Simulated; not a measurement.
## W17AsSe36: geometry relaxation (part 4 of 4)

The same run, continued: W17AsSe36 (defect cell, 54 atoms in the cell); DFT PBE, scalar-relativistic, plane waves, PAW; cutoff 420 eV, 3×3×1 k-mesh, Gaussian smearing of 0.05 eV, collinear spins. The structure derives from a Materials Project entry. The run did not end well.

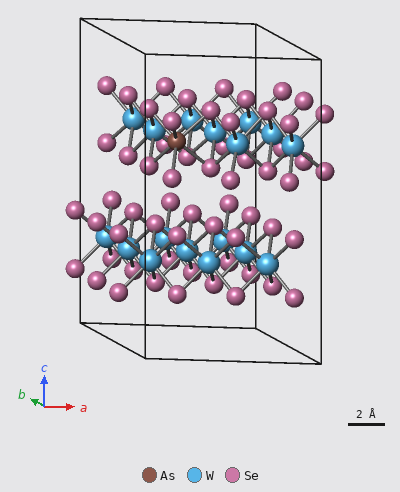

*The geometry at step 3 of the log (ball-and-stick view of the cell of the calculation, with the vacuum cut short, seen slightly off an axis; bonded neighbours outside the cell are drawn too).*

## Trajectory as extended XYZ, continued
```
54
Lattice="9.9536 0.0000 0.0000 -4.9768 8.6200 0.0000 0.0000 0.0000 24.0685" Properties=species:S:1:pos:R:3:forces:R:3 step=2 energy=-378310.58297
As    1.6153    0.9904    3.4449    0.1824  -0.0737  -0.0504
W    -0.0800    3.9435    3.4012    0.1150  -0.4437   0.1271
W    -1.6206    6.5850    3.3925   -0.1133   0.1741   0.2241
W     5.1144    0.9788    3.3999   -0.3163   0.0858   0.0940
W     3.4034    3.9267    3.3954   -0.1439  -0.0896   0.1886
W     1.6645    6.7089    3.4070    0.0125  -0.0208   0.0684
W     8.1815    0.9801    3.4035    0.1780  -0.0029   0.0895
W     6.6347    3.8322    3.4096    0.1069   0.0309   0.0793
W     4.9372    6.5946    3.3882    0.0281   0.1539   0.3522
W    -0.0003    1.9158   20.6567   -0.0020   0.0009  -0.0280
W    -1.6590    4.7889   20.6586    0.0051   0.0032  -0.0399
W    -3.3178    7.6617   20.6573   -0.0005  -0.0018  -0.0338
W     3.3183    1.9159   20.6572    0.0004   0.0006  -0.0346
W     1.6590    4.7878   20.6586    0.0013   0.0046  -0.0439
W    -0.0010    7.6626   20.6583    0.0044   0.0003  -0.0413
W     6.6358    1.9158   20.6587    0.0009  -0.0083  -0.0421
W     4.9768    4.7890   20.6587   -0.0052   0.0044  -0.0410
W     3.3190    7.6627   20.6586   -0.0041  -0.0018  -0.0428
Se   -0.1226    1.9821    5.0319    0.2560   0.0730   0.2433
Se   -1.6989    4.7735    5.1515    0.1451   0.0796  -0.0507
Se   -3.3124    7.5398    5.0103   -0.0117   0.2034   0.2947
Se    3.4549    1.9793    5.0115   -0.3192  -0.1211   0.3616
Se    1.6704    4.7890    5.0786   -0.0431  -0.0158  -0.0675
Se   -0.0105    7.6654    5.0783    0.0661  -0.0236  -0.1046
Se    6.6451    1.9583    5.1489   -0.0166  -0.1453   0.0050
Se    5.0080    4.7744    5.1422   -0.0794   0.1038  -0.0037
Se    3.3325    7.6687    5.0817   -0.0463  -0.0486  -0.1012
Se    1.6587    0.9579   22.3445    0.0043  -0.0009  -0.1602
Se   -0.0006    3.8295   22.3470    0.0075   0.0038  -0.1918
Se   -1.6605    6.7046   22.3472    0.0061   0.0067  -0.1893
Se    4.9760    0.9588   22.3468   -0.0027  -0.0062  -0.1839
Se    3.3185    3.8298   22.3471   -0.0068   0.0006  -0.1882
Se    1.6589    6.7045   22.3455   -0.0006  -0.0001  -0.1758
Se    8.2960    0.9591   22.3471   -0.0007  -0.0069  -0.1946
Se    6.6357    3.8313   22.3476   -0.0004  -0.0020  -0.2140
Se    4.9785    6.7048   22.3476   -0.0058   0.0045  -0.1936
Se   -0.1141    1.9849    1.7830    0.2499  -0.0262  -0.1648
Se   -1.7022    4.7667    1.6654    0.1479   0.0417  -0.0919
Se   -3.3235    7.5255    1.7913    0.1459   0.4560  -0.3854
Se    3.4447    1.9924    1.7939   -0.2608  -0.3431  -0.3200
Se    1.6681    4.7843    1.7331   -0.0492   0.0749  -0.0008
Se    0.0028    7.6646    1.7387   -0.0398  -0.0001  -0.0711
Se    6.6491    1.9597    1.6755   -0.0325  -0.0987  -0.1637
Se    5.0185    4.7702    1.6671   -0.1167   0.0327  -0.1177
Se    3.3256    7.6734    1.7307   -0.0480  -0.0580  -0.0141
Se    1.6591    0.9577   18.9675    0.0004  -0.0001   0.1706
Se   -0.0001    3.8316   18.9677   -0.0002   0.0013   0.1785
Se   -1.6588    6.7041   18.9676    0.0009  -0.0011   0.1803
Se    4.9772    0.9578   18.9678    0.0019  -0.0006   0.1802
Se    3.3180    3.8315   18.9677    0.0003   0.0015   0.1806
Se    1.6591    6.7044   18.9690    0.0005   0.0000   0.1830
Se    8.2942    0.9577   18.9678   -0.0014  -0.0005   0.1790
Se    6.6356    3.8312   18.9682    0.0000   0.0001   0.1851
Se    4.9766    6.7042   18.9677   -0.0010  -0.0009   0.1814
54
Lattice="9.9536 0.0000 0.0000 -4.9768 8.6200 0.0000 0.0000 0.0000 24.0685" Properties=species:S:1:pos:R:3:forces:R:3 step=3 energy=-378310.77337
As    1.6236    0.9845    3.5718    0.1268  -0.0599  -0.1117
W    -0.0637    3.9066    3.5243   -0.0099  -0.0469   0.0214
W    -1.6349    6.6124    3.5202   -0.0383  -0.0419   0.0392
W     5.0730    0.9834    3.5234    0.0035   0.0866   0.0176
W     3.3827    3.9004    3.5206    0.0250   0.0207   0.0410
W     1.6599    6.7071    3.5252    0.0117  -0.0020   0.0172
W     8.2086    0.9800    3.5253    0.0036   0.0237   0.0263
W     6.6395    3.8338    3.5296    0.0196   0.0025   0.0124
W     4.9537    6.6221    3.5179   -0.0479  -0.0258   0.0669
W     0.0011    1.9159   20.5355    0.0009  -0.0005  -0.0070
W    -1.6574    4.7897   20.5364   -0.0001  -0.0001  -0.0107
W    -3.3168    7.6625   20.5359   -0.0002   0.0015  -0.0095
W     3.3190    1.9159   20.5359   -0.0018  -0.0008  -0.0099
W     1.6600    4.7888   20.5364   -0.0004  -0.0002  -0.0103
W     0.0005    7.6628   20.5363    0.0001   0.0004  -0.0093
W     6.6366    1.9152   20.5364    0.0003   0.0001  -0.0111
W     4.9770    4.7897   20.5365    0.0010   0.0000  -0.0106
W     3.3193    7.6628   20.5365    0.0001   0.0005  -0.0100
Se   -0.0872    1.9735    5.1754   -0.0509   0.0324   0.0880
Se   -1.6823    4.7781    5.2575    0.0348   0.0220  -0.0287
Se   -3.3131    7.5666    5.1616    0.0117  -0.0056   0.0919
Se    3.4158    1.9669    5.1695   -0.0266  -0.0031   0.0468
Se    1.6635    4.7856    5.1949   -0.0044   0.0001  -0.0143
Se   -0.0087    7.6676    5.1931    0.0185  -0.0025  -0.0316
Se    6.6406    1.9457    5.2547   -0.0027  -0.0401  -0.0136
Se    4.9994    4.7805    5.2496   -0.0174   0.0259  -0.0065
Se    3.3267    7.6668    5.1955   -0.0052  -0.0149  -0.0226
Se    1.6600    0.9581   22.2151   -0.0003   0.0000  -0.0056
Se    0.0012    3.8304   22.2153   -0.0010   0.0028  -0.0069
Se   -1.6587    6.7055   22.2157    0.0022  -0.0027  -0.0074
Se    4.9769    0.9584   22.2155    0.0029  -0.0006  -0.0062
Se    3.3187    3.8304   22.2156    0.0008   0.0031  -0.0062
Se    1.6599    6.7049   22.2148    0.0000  -0.0002  -0.0027
Se    8.2967    0.9585   22.2153   -0.0030  -0.0006  -0.0066
Se    6.6366    3.8314   22.2141    0.0004   0.0002  -0.0023
Se    4.9786    6.7055   22.2157   -0.0023  -0.0025  -0.0074
Se   -0.0811    1.9683    1.8862   -0.0014   0.0111  -0.0037
Se   -1.6841    4.7735    1.7983    0.0319   0.0146  -0.0192
Se   -3.3120    7.5686    1.8829    0.0208   0.0718   0.0080
Se    3.4118    1.9658    1.8822   -0.0538  -0.0590   0.0428
Se    1.6620    4.7832    1.8549   -0.0072   0.0238  -0.0056
Se   -0.0061    7.6685    1.8588    0.0020   0.0006  -0.0218
Se    6.6427    1.9477    1.8047   -0.0069  -0.0285  -0.0427
Se    5.0050    4.7770    1.8020   -0.0257   0.0105  -0.0394
Se    3.3253    7.6697    1.8547   -0.0125  -0.0167  -0.0135
Se    1.6601    0.9580   18.8564   -0.0001   0.0000   0.0004
Se    0.0012    3.8317   18.8568   -0.0015   0.0000  -0.0009
Se   -1.6578    6.7049   18.8568   -0.0008  -0.0016  -0.0003
Se    4.9778    0.9579   18.8568    0.0010   0.0013  -0.0003
Se    3.3187    3.8316   18.8568    0.0014   0.0001  -0.0004
Se    1.6599    6.7048   18.8576    0.0001  -0.0001  -0.0006
Se    8.2955    0.9578   18.8568   -0.0003   0.0015  -0.0012
Se    6.6366    3.8315   18.8578    0.0004   0.0002  -0.0010
Se    4.9775    6.7049   18.8569    0.0010  -0.0012  -0.0006
```

The run behind this (54 atoms in its input) was stopped at its time limit after 44 min of wall time on 8 threads of Arm Neoverse V2, with a peak memory of 12 GiB. The command was `dft run input.yaml --threads 8 --pin off --max-ram 16384MiB --backend cpu --events-out ev --progress --plain --runs-dir out`. The host was shared with other jobs. The program was a development build.
